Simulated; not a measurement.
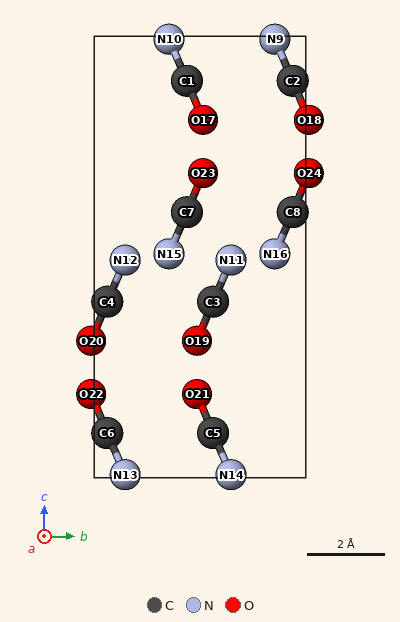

Figure 1. The input geometry of the first run (ball-and-stick view of the cell of the calculation, along the a axis; atoms are numbered from 1 in the order of the input).

## What a change does: single-point calculation on CNO

System: CNO (Pnma, 24 atoms in the cell).
Method of the first run: DFT PBE+D3(BJ), scalar-relativistic, plane waves, PAW, no spin polarisation.

The structure derives from a Materials Project entry. Text and figures count atoms from 1; the logs count them from 0 in places.

**The input, the first run**
```yaml
crystal:
  lattice:
    - [0.0, -4.0699426948, -3.742182969]
    - [0.0, 4.0699426948, -3.742182969]
    - [11.5004647361, 0.0, 0.0]
  atoms:
    - { symbol: C, position: [0.6882281495, 0.4382281495, 0.8986998496] }
    - { symbol: C, position: [0.1882281495, 0.9382281495, 0.8986998496] }
    - { symbol: C, position: [0.8117718505, 0.5617718505, 0.3986998496] }
    - { symbol: C, position: [0.3117718505, 0.0617718505, 0.3986998496] }
    - { symbol: C, position: [0.3117718505, 0.5617718505, 0.1013001504] }
    - { symbol: C, position: [0.8117718505, 0.0617718505, 0.1013001504] }
    - { symbol: C, position: [0.1882281495, 0.4382281495, 0.6013001504] }
    - { symbol: C, position: [0.6882281495, 0.9382281495, 0.6013001504] }
    - { symbol: "N", position: [0.1035312567, 0.8535312567, 0.9928506358] }
    - { symbol: "N", position: [0.6035312567, 0.3535312567, 0.9928506358] }
    - { symbol: "N", position: [0.8964687433, 0.6464687433, 0.4928506358] }
    - { symbol: "N", position: [0.3964687433, 0.1464687433, 0.4928506358] }
    - { symbol: "N", position: [0.8964687433, 0.1464687433, 0.0071493642] }
    - { symbol: "N", position: [0.3964687433, 0.6464687433, 0.0071493642] }
    - { symbol: "N", position: [0.1035312567, 0.3535312567, 0.5071493642] }
    - { symbol: "N", position: [0.6035312567, 0.8535312567, 0.5071493642] }
    - { symbol: O, position: [0.7642294939, 0.5142294939, 0.8103502458] }
    - { symbol: O, position: [0.2642294939, 0.0142294939, 0.8103502458] }
    - { symbol: O, position: [0.7357705061, 0.4857705061, 0.3103502458] }
    - { symbol: O, position: [0.2357705061, 0.9857705061, 0.3103502458] }
    - { symbol: O, position: [0.2357705061, 0.4857705061, 0.1896497542] }
    - { symbol: O, position: [0.7357705061, 0.9857705061, 0.1896497542] }
    - { symbol: O, position: [0.2642294939, 0.5142294939, 0.6896497542] }
    - { symbol: O, position: [0.7642294939, 0.0142294939, 0.6896497542] }
basis:
  ecutwfc: 420
kpoints:
  mp_grid: { grid: [4, 4, 2], shift: [0.5, 0.5, 0.5] }
hamiltonian:
  xc: pbe
  dispersion: d3bj
scf:
  occupations: { method: fermi_dirac, width: 0.05 }
output:
  forces: true
  stress: true
  eigenvalues: true
```

Launched with:
```bash
dft run input.yaml --threads 4 --pin off --max-ram 9216MiB --backend cpu --events-out ev --progress --plain --runs-dir out
```

Hardware: 4 threads of Arm Neoverse V1, 24 GiB of memory available, shared host.

**Output, shortened to warnings, some set-up lines, iterations and results (the first run)**
```
Basis set: ecut = 420 eV, 6887 PW (Γ), exchange–correlation on 80×80×160 points (8 copies of the dense FFT grid, shifted against one another)
Symmetry: 16 space group operations
k-points: 6 of 32
Initial density: superposition of atomic densities (neutral atoms: chi_scale 0, normalization atom), corrected by the library's trained network
[...]
SCF iter   1: F=—  HF=-9598.794464 eV  |F-HF|=—  |Δ(HF+E_count)|=         —  Δρ=1.40e-2  dr2=4.32e-1  ethr=1.77e-3  ⟨swp⟩=5.8  Hψ=2070  notcnv=0  defer=30
SCF iter   2: F=—  HF=-9598.706230 eV  |F-HF|=—  |Δ(HF+E_count)|=   8.82e-2  Δρ=5.21e-3  dr2=6.05e-2  ethr=3.60e-4  ⟨swp⟩=2.3  Hψ=882  notcnv=0  defer=107
SCF iter   3: F=—  HF=-9598.693551 eV  |F-HF|=—  |Δ(HF+E_count)|=   1.27e-2  Δρ=2.19e-3  dr2=1.45e-2  ethr=5.04e-5  ⟨swp⟩=2.0  Hψ=794  notcnv=0  defer=107
SCF iter   4: F=—  HF=-9598.691755 eV  |F-HF|=—  |Δ(HF+E_count)|=   1.80e-3  Δρ=6.86e-4  dr2=2.05e-3  ethr=1.21e-5  ⟨swp⟩=2.2  Hψ=650  notcnv=0  defer=107
SCF iter   5: F=—  HF=-9598.691491 eV  |F-HF|=—  |Δ(HF+E_count)|=   2.64e-4  Δρ=2.64e-4  dr2=1.70e-4  ethr=1.71e-6  ⟨swp⟩=2.2  Hψ=667  notcnv=0  defer=107
SCF iter   6: F=—  HF=-9598.691488 eV  |F-HF|=—  |Δ(HF+E_count)|=   2.90e-6  Δρ=4.88e-5  dr2=7.61e-6  ethr=1.41e-7  ⟨swp⟩=2.2  Hψ=703  notcnv=0  defer=107
SCF iter   7: F=—  HF=-9598.691443 eV  |F-HF|=—  |Δ(HF+E_count)|=   4.52e-5  Δρ=1.07e-5  dr2=2.22e-7  ethr=6.34e-9  ⟨swp⟩=2.2  Hψ=764  notcnv=0  defer=107
SCF iter   8: F=-9598.691443 eV  HF=-9598.691443 eV  |F-HF|=2.53e-9  |Δ(HF+E_count)|=   1.93e-7  Δρ=1.93e-6  dr2=6.70e-9  ethr=8.33e-11  ⟨swp⟩=11.2  Hψ=2617  notcnv=0
SCF 1 converged in 8 iterations: F = -9598.691443 eV  dr2 = 6.70e-9
SCF converged after 8 iterations
Free energy (F): -9598.691443 eV
Harris-Foulkes:  -9598.691443 eV  (|F-HF|=2.53e-9)
Internal energy: -9598.631629 eV  (E = F + TS)
E sigma→0 (E₀):  -9598.661536 eV
Entropy (-TS):   -0.059814 eV (-2.492 meV/atom)
Fermi energy:    0.274773 eV
--- Per-component energies (eV) ---
  E_band       = -1003.065219
  E_kinetic    = 3093.583355
  E_local      = -8300.138556  (includes V_loc(G=0)·N_el)
  E_nonlocal   = 989.174079
  E_hartree    = 2745.088294
  E_xc         = -1417.891190
  E_vxc        = -1787.919655  (∫ρ·V_xc dr)
  E_paw        = -3072.583530  (= ΣΔE_a)
  E_vpaw       = -487.961062  (= ΣTr[D̂ρ^β])
  E_aug_tail   = 0.020194  (compensation charges beyond the density's cutoff)
  E_ewald      = -3633.942815
  E_disp       = -1.941459  (pairwise vdW)
  E_smearing   = -0.059814  (= −TS)
  E_closure    = -0.000000  (closes the sum)
  Σ components = -9598.691443   (vs F -9598.691443, Δ=0.00e0)
--- Forces (eV/Å), atoms counted from 1 ---
  atom   1  C      0.01069301    -0.00000000     0.01169961
  atom   2  C      0.01069301    -0.00000000     0.01169961
  atom   3  C      0.01069301     0.00000000    -0.01169961
  atom   4  C      0.01069301     0.00000000    -0.01169961
  atom   5  C     -0.01069301     0.00000000    -0.01169961
  atom   6  C     -0.01069301     0.00000000    -0.01169961
  atom   7  C     -0.01069301    -0.00000000     0.01169961
  atom   8  C     -0.01069301    -0.00000000     0.01169961
  atom   9  N     -0.02246769    -0.00000000     0.00433759
  atom  10  N     -0.02246769    -0.00000000     0.00433759
  atom  11  N     -0.02246769     0.00000000    -0.00433759
  atom  12  N     -0.02246769     0.00000000    -0.00433759
  atom  13  N      0.02246769     0.00000000    -0.00433759
  atom  14  N      0.02246769     0.00000000    -0.00433759
  atom  15  N      0.02246769    -0.00000000     0.00433759
  atom  16  N      0.02246769    -0.00000000     0.00433759
  atom  17  O     -0.00488763    -0.00000000    -0.00550089
  atom  18  O     -0.00488763    -0.00000000    -0.00550089
  atom  19  O     -0.00488763     0.00000000     0.00550089
  atom  20  O     -0.00488763     0.00000000     0.00550089
  atom  21  O      0.00488763     0.00000000     0.00550089
  atom  22  O      0.00488763     0.00000000     0.00550089
  atom  23  O      0.00488763    -0.00000000    -0.00550089
  atom  24  O      0.00488763    -0.00000000    -0.00550089
  max |Σ_I F_I| component: 1.73e-17 eV/Å
--- Stress (GPa, compression-positive) ---
       -0.017411      -0.000000       0.000000
       -0.000000       0.087414       0.000000
        0.000000       0.000000      -0.019692
  P = ⅓ Tr σ = 0.0168 GPa (0.168 kbar)
```

The second run used a changed input.

**The two runs side by side**

| quantity | the first run | the second run |
| --- | --- | --- |
| outcome | converged | converged |
| free energy per atom (eV) | −399.9455 | −399.9479 |
| energy per atom, smearing taken to zero (eV) | −399.9442 | −399.9451 |
| gap on the mesh (eV) | 0.00 | 0.00 |
| pressure (GPa) | 0.02 | 0.04 |
| largest force (eV/Å) | 0.023 | 0.016 |
| SCF iterations | 8 | 7 |
| irreducible k-points | 6 | 6 |
| plane waves at Γ | 6887 | 6887 |
| wall time (shared host) | 3.7 s | 3.7 s |

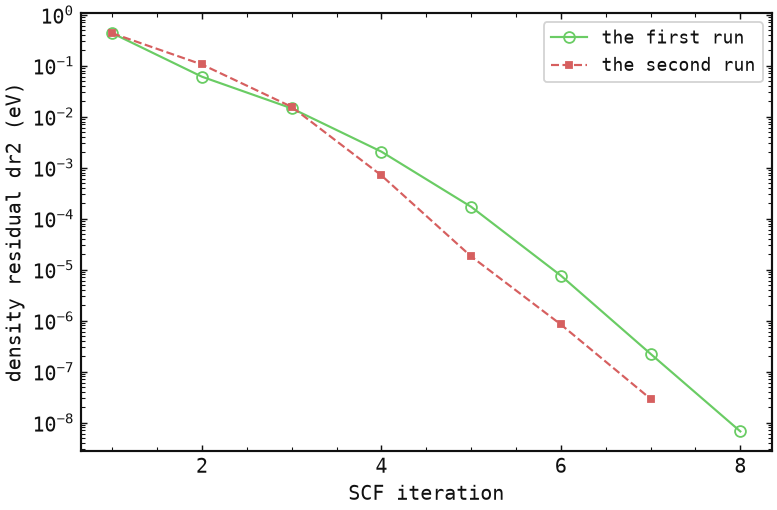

Figure 2. Convergence of the two runs: density residual dr2 against the SCF iteration. The first run takes 8 iterations in all, and the second run takes 7.

What was changed in the input?

The change (lines with − go, lines with + come):
```diff
-  occupations: { method: fermi_dirac, width: 0.05 }
+  occupations: { method: fermi_dirac, width: 0.0948 }
```

The energy of the second run (smearing taken to zero) is 0.8 meV per atom lower, which measures how much it depends on this numerical setting. The free energy holds the term −TS of the smearing, so it falls as the width grows. The SCF takes 7 iterations against 8.

**Output, shortened to warnings, some set-up lines, iterations and results (the second run)**
```
Basis set: ecut = 420 eV, 6887 PW (Γ), exchange–correlation on 80×80×160 points (8 copies of the dense FFT grid, shifted against one another)
Symmetry: 16 space group operations
k-points: 6 of 32
Initial density: superposition of atomic densities (neutral atoms: chi_scale 0, normalization atom), corrected by the library's trained network
[...]
SCF iter   1: F=—  HF=-9598.853113 eV  |F-HF|=—  |Δ(HF+E_count)|=         —  Δρ=1.39e-2  dr2=4.31e-1  ethr=1.77e-3  ⟨swp⟩=5.3  Hψ=2027  notcnv=0  defer=55
SCF iter   2: F=—  HF=-9598.776780 eV  |F-HF|=—  |Δ(HF+E_count)|=   7.63e-2  Δρ=6.49e-3  dr2=1.05e-1  ethr=3.59e-4  ⟨swp⟩=2.0  Hψ=913  notcnv=0  defer=77
SCF iter   3: F=—  HF=-9598.753722 eV  |F-HF|=—  |Δ(HF+E_count)|=   2.31e-2  Δρ=2.38e-3  dr2=1.55e-2  ethr=8.78e-5  ⟨swp⟩=2.0  Hψ=851  notcnv=0  defer=77
SCF iter   4: F=—  HF=-9598.750892 eV  |F-HF|=—  |Δ(HF+E_count)|=   2.83e-3  Δρ=4.47e-4  dr2=7.01e-4  ethr=1.29e-5  ⟨swp⟩=2.0  Hψ=644  notcnv=0  defer=77
SCF iter   5: F=—  HF=-9598.750832 eV  |F-HF|=—  |Δ(HF+E_count)|=   5.97e-5  Δρ=1.03e-4  dr2=1.81e-5  ethr=5.84e-7  ⟨swp⟩=2.8  Hψ=790  notcnv=0  defer=77
SCF iter   6: F=—  HF=-9598.750794 eV  |F-HF|=—  |Δ(HF+E_count)|=   3.85e-5  Δρ=2.13e-5  dr2=8.37e-7  ethr=1.51e-8  ⟨swp⟩=2.0  Hψ=754  notcnv=0  defer=77
SCF iter   7: F=-9598.750795 eV  HF=-9598.750794 eV  |F-HF|=1.83e-8  |Δ(HF+E_count)|=   6.45e-7  Δρ=4.38e-6  dr2=2.91e-8  ethr=8.33e-11  ⟨swp⟩=12.3  Hψ=2735  notcnv=0
SCF 1 converged in 7 iterations: F = -9598.750795 eV  dr2 = 2.91e-8
SCF converged after 7 iterations
Free energy (F): -9598.750795 eV
Harris-Foulkes:  -9598.750794 eV  (|F-HF|=1.83e-8)
Internal energy: -9598.612856 eV  (E = F + TS)
E sigma→0 (E₀):  -9598.681825 eV
Entropy (-TS):   -0.137938 eV (-5.747 meV/atom)
Fermi energy:    0.282897 eV
--- Per-component energies (eV) ---
  E_band       = -1002.973678
  E_kinetic    = 3093.637111
  E_local      = -8300.260317  (includes V_loc(G=0)·N_el)
  E_nonlocal   = 989.196495
  E_hartree    = 2745.164511
  E_xc         = -1417.901334
  E_vxc        = -1787.932752  (∫ρ·V_xc dr)
  E_paw        = -3072.585241  (= ΣΔE_a)
  E_vpaw       = -487.963385  (= ΣTr[D̂ρ^β])
  E_aug_tail   = 0.020194  (compensation charges beyond the density's cutoff)
  E_ewald      = -3633.942815
  E_disp       = -1.941459  (pairwise vdW)
  E_smearing   = -0.137938  (= −TS)
  E_closure    = -0.000000  (closes the sum)
  Σ components = -9598.750795   (vs F -9598.750795, Δ=0.00e0)
--- Forces (eV/Å), atoms counted from 1 ---
  atom   1  C      0.01012863    -0.00000000     0.01222664
  atom   2  C      0.01012863    -0.00000000     0.01222664
  atom   3  C      0.01012863     0.00000000    -0.01222664
  atom   4  C      0.01012863     0.00000000    -0.01222664
  atom   5  C     -0.01012863     0.00000000    -0.01222664
  atom   6  C     -0.01012863     0.00000000    -0.01222664
  atom   7  C     -0.01012863    -0.00000000     0.01222664
  atom   8  C     -0.01012863    -0.00000000     0.01222664
  atom   9  N     -0.01196308    -0.00000000    -0.00453424
  atom  10  N     -0.01196308    -0.00000000    -0.00453424
  atom  11  N     -0.01196308     0.00000000     0.00453424
  atom  12  N     -0.01196308     0.00000000     0.00453424
  atom  13  N      0.01196308     0.00000000     0.00453424
  atom  14  N      0.01196308     0.00000000     0.00453424
  atom  15  N      0.01196308    -0.00000000    -0.00453424
  atom  16  N      0.01196308    -0.00000000    -0.00453424
  atom  17  O     -0.00400269    -0.00000000    -0.00574317
  atom  18  O     -0.00400269    -0.00000000    -0.00574317
  atom  19  O     -0.00400269     0.00000000     0.00574317
  atom  20  O     -0.00400269     0.00000000     0.00574317
  atom  21  O      0.00400269     0.00000000     0.00574317
  atom  22  O      0.00400269     0.00000000     0.00574317
  atom  23  O      0.00400269     0.00000000    -0.00574317
  atom  24  O      0.00400269    -0.00000000    -0.00574317
  max |Σ_I F_I| component: 1.73e-17 eV/Å
--- Stress (GPa, compression-positive) ---
       -0.017627      -0.000000       0.000000
       -0.000000       0.141445       0.000000
        0.000000       0.000000      -0.007763
  P = ⅓ Tr σ = 0.0387 GPa (0.387 kbar)
```
